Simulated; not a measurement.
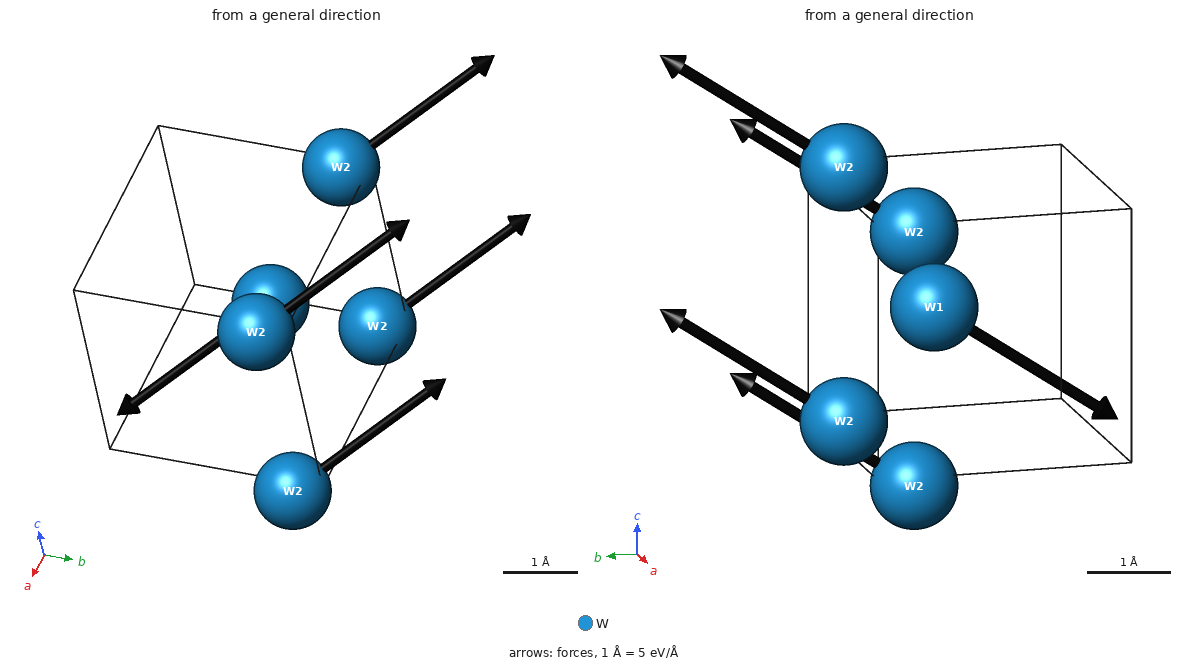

The crystal in a spheres-only representation, seen from two general directions. The frame is the simulation cell; atoms at its boundary are shown with their periodic copies. The arrows are the computed forces on the atoms.

System: W. Level of theory: DFT r2SCAN, scalar-relativistic, plane waves, PAW. Settings were plane waves to 500 eV, k-point mesh 10×10×10, Gaussian smearing of 0.15 eV, no spin polarisation.

### Judging by the arrows, is the geometry relaxed?

No. The atoms still feel forces of up to about 11 eV/Å, far above a usual threshold of 0.01 to 0.03 eV/Å.

### Which atom is furthest from force balance?

W1 and W2, about 11 eV/Å.

Origin of the cell: a measured structure from the Crystallography Open Database. The cell was then strained or its atoms displaced on purpose. The program was used for an electronic-structure calculation on it.

The r2SCAN single point behind this (2 atoms in its input) took 33 s of wall time on one thread of Arm Neoverse V1, with a peak memory of 0.59 GiB. The host was shared with other jobs. The program was a development build.
